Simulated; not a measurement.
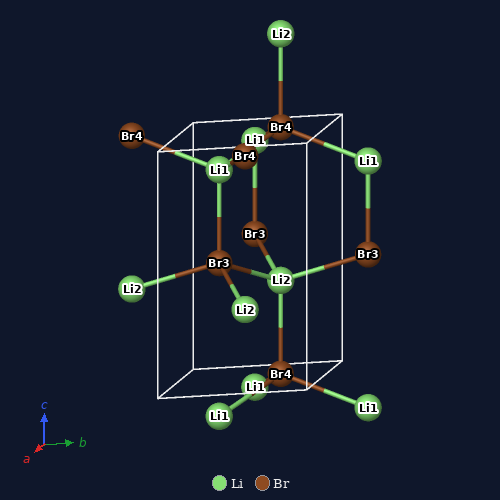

The system is LiBr (P6_3mc, No. 186; 4 atoms in the cell); the picture shows the reference structure. The cell is strained homogeneously, by one strain along x and y and another along z, with fractional coordinates fixed (x along [1 0 0], z along [0 0 1] of the conventional cell). Coordinates scanned: (1) strain along x and y; (2) strain along z. The grid has 5 × 5 points. Energies are in meV/atom, from the unstrained cell. The reference cell is the one listed in the database, not relaxed at this level. Level of theory: DFT PBE, scalar-relativistic, plane waves, PAW. Settings: cutoff 420 eV, k-mesh 6×6×4 in the order of the run's cell vectors, gaussian smearing 0.05 eV, no spin polarisation.

Its coordinates:

```xyz
4
Lattice="4.1399 0.0000 0.0000 -2.0699 3.5852 0.0000 0.0000 0.0000 6.6933" Properties=species:S:1:pos:R:3 pbc="T T T"
Li    2.0699    1.1951    5.8692
Li    0.0000    2.3902    2.5225
Br    2.0699    1.1951    3.3341
Br    0.0000    2.3902    6.6807
```

Range: strain along x and y from −5.0 to 5.0 %; strain along z from −5.0 to 5.0 %.

Q: What landscape does the calculation give?

A: The lowest grid point is at strain along x and y = 2.5 %, strain along z = 0.0 %, −0.5 meV/atom from the unstrained cell. The bottom of the well lies between grid points, at about strain along x and y = 1.2 %, strain along z = 0.9 %, about 1.2 meV/atom lower on the interpolated surface. No other kind of well shows on this grid. The highest grid point, strain along x and y = −5.0 %, strain along z = −5.0 %, lies 61.1 meV/atom above the lowest. Round the minimum the valley is somewhat tilted: raising strain along x and y shifts the best value of strain along z downwards (coupling k₁₂/√(k₁₁k₂₂) about 0.3). The gap on the k-mesh is 4.9 eV at the lowest point and runs from 4.7 to 5.4 eV over the map.

| strain along z ↓, strain along x and y → | −5.0 | −2.5 | 0.0 | 2.5 | 5.0 |
| --- | --- | --- | --- | --- | --- |
| 5.0 | 31.7 | 10.6 | 2.9 | 5.7 | 16.8 |
| 2.5 | 32.3 | 9.3 | −0.3 | 0.9 | 10.5 |
| 0.0 | 36.7 | 11.5 | 0.0 | −0.5 | 7.5 |
| −2.5 | 45.6 | 18.2 | 4.7 | 2.3 | 8.6 |
| −5.0 | 60.5 | 30.7 | 15.0 | 10.7 | 15.1 |

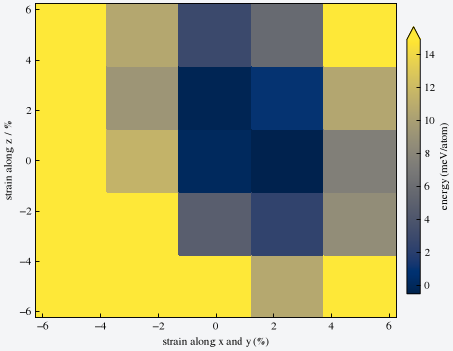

Drawn: one coloured cell a grid point, one colour for all values above the top of the scale.
